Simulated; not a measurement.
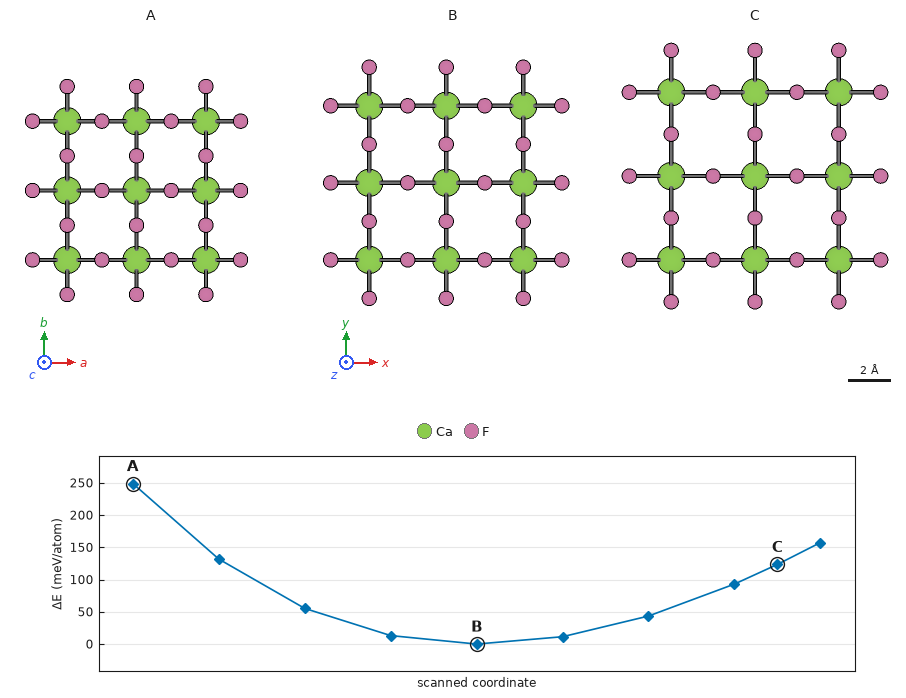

A scan of a crystal of CaF2 (P4/mmm) along one coordinate. x, y and z are the Cartesian axes of the input. A ball-and-stick model of the cell of the calculation, repeated 2 × 2 × 3 with one cell outlined, seen along the c axis.

The calculation used DFT r2SCAN, scalar-relativistic, plane waves, PAW. (plane-wave cutoff 500 eV; k-point mesh 6 × 6 × 8; occupations gaussian; smearing width 0.05 eV; no spin polarisation). Energies (free energies at the smearing named) are counted from the relaxed crystal.

**What is being scanned?**

The cell is strained equally along x and y, with the atoms kept at their fractional coordinates. In the frames the strain is −0.10 (A), 0.00 (B), 0.0875 (C). The lowest computed point lies at the strain 0.00 (0.0 meV/atom). The end points stand at 249.0 meV/atom (−0.10) and 157.4 meV/atom (0.10). The distortion keeps the space group P4/mmm. At the strain −0.10 the cell of the drawing goes a 3.697 → 3.327 Å, b 3.697 → 3.327 Å.

Run times: 10 of the runs behind this (r2SCAN single point; inputs of 3 atoms) took 5.3 to 11 s of wall time each (median 7.6 s), on one thread of Intel Xeon at 2.5 GHz (Skylake/Cascade Lake). The hosts were shared, and the program was a development build.
